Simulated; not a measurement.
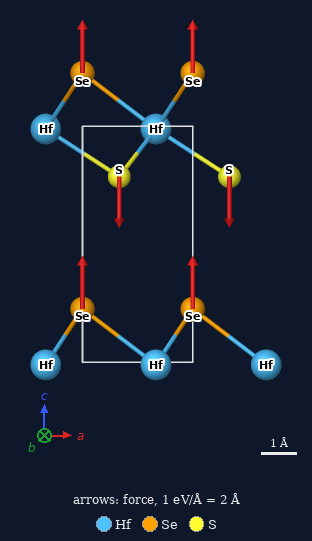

Starting geometry of solid HfSeS (set up in P3m1) with the computed forces as red arrows. Style: ball-and-stick. Shown: the cell of the calculation, along the b axis.

Case: equal strain along all axes, cell held, atoms relaxed: -2.0 %.

Theory: DFT PBE, scalar-relativistic, plane waves, PAW. Settings: plane-wave cutoff 420 eV; k-point mesh 9 × 9 × 4; occupations gaussian; smearing width 0.02 eV; no spin polarisation; atoms relaxed in a fixed cell; force threshold 0.008 eV/Å; at most 40 steps.

**Is this structure relaxed? If not, where do the atoms go?**

It isn't relaxed: the largest force vector, on the Se atom, is 0.77 eV/Å. The atoms end up moving mostly along the starting forces (cosine between the two patterns 1.00). The largest moves, 0.062 Å, are those of Se and S atoms. By element the largest moves are S 0.062 Å, Se 0.062 Å, Hf 0.001 Å. The lattice vectors keep their values. Some distances before and after: Hf–Se 2.637 → 2.674 Å, Hf–S 2.503 → 2.538 Å. The space group stays P3m1 (No. 156). Over 3 accepted moves (4 points after the start) the energy falls by 15.3 meV per atom. The largest force component goes from 0.77 to 0.00027 eV/Å. The line search rejected the trial step at point 1 of the run, counted from 0.

Timing: the PBE relaxation behind this (3 atoms in its input) took 56 s (wall time) on one thread (processor not recorded). The command was `dft run input.yaml --threads 1 --pin off --max-ram 1331MiB --backend cpu --events-out ev --progress --plain --runs-dir out`. The program was a development build.
